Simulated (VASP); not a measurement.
System: zincblende CdTe, space group F-43m (No. 216), 2 atoms in the primitive cell.

```
Cd Te
1.0
     0.00000    3.31257    3.31257
     3.31257    0.00000    3.31257
     3.31257    3.31257    0.00000
Cd Te
1 1
Direct
  0.00000 0.00000 0.00000
  0.25000 0.25000 0.25000
```

Method: HSE06, VASP PAW PBE potentials, release 64 (Cd, Te), no spin polarisation, no spin-orbit coupling, 6×6×6 k mesh, 520 eV cutoff, Gaussian smearing of 0.02 eV (VASP 6.6.1).

Predict the main features of the band structure and density of states. The path is Γ–X–W–K–Γ–L–U–W–L–K|U–X.

The material is gapped. The gap along this path is 1.35 eV and direct: both edges lie at Γ. Three bands meet at the valence-band top at Γ: it is triply degenerate (spin aside). The top valence band spans 2.1 eV and the lowest conduction band 3.7 eV. The direct gaps are 5.17 eV at K, 5.17 eV at U and 1.35 eV at Γ.

The PAW data sets were made with another functional. Spin-orbit coupling is left out, which matters for Te. The cell was derived from a database entry in an earlier step, so it needn't be the measured one.

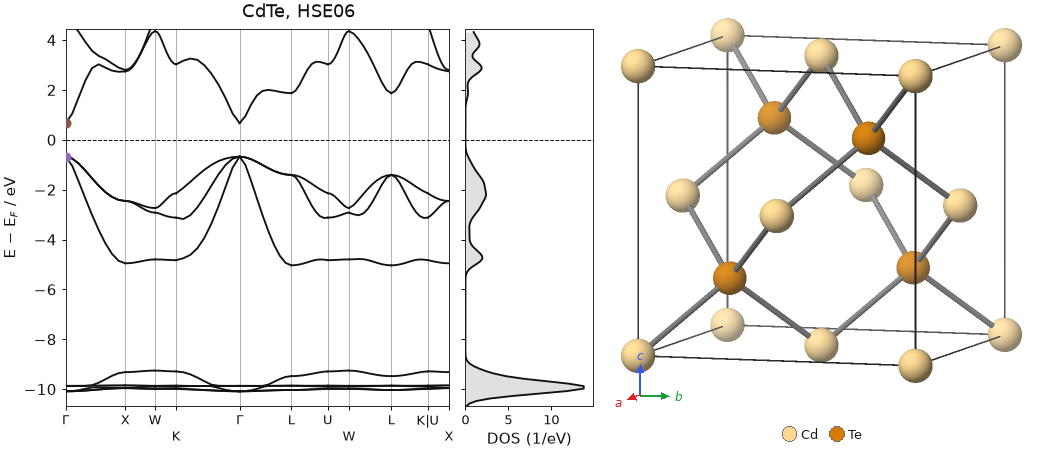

Band structure and density of states, beside the structure. Energies are counted from the Fermi level, put mid-gap where there is a gap. The DOS curve is built from the levels of the k mesh with Gaussians 0.55 eV wide, which also blur the band edges; ripples of that width can come from the mesh.

The HSE06 band structure behind this (2 atoms in its input) needed 38 min of wall time on 4 MPI ranks of Intel Xeon Platinum 8259CL (Skylake/Cascade Lake). Launch command: `mpirun -np 4 vasp_std > vasp.out`. The host was shared, so the time is rough.
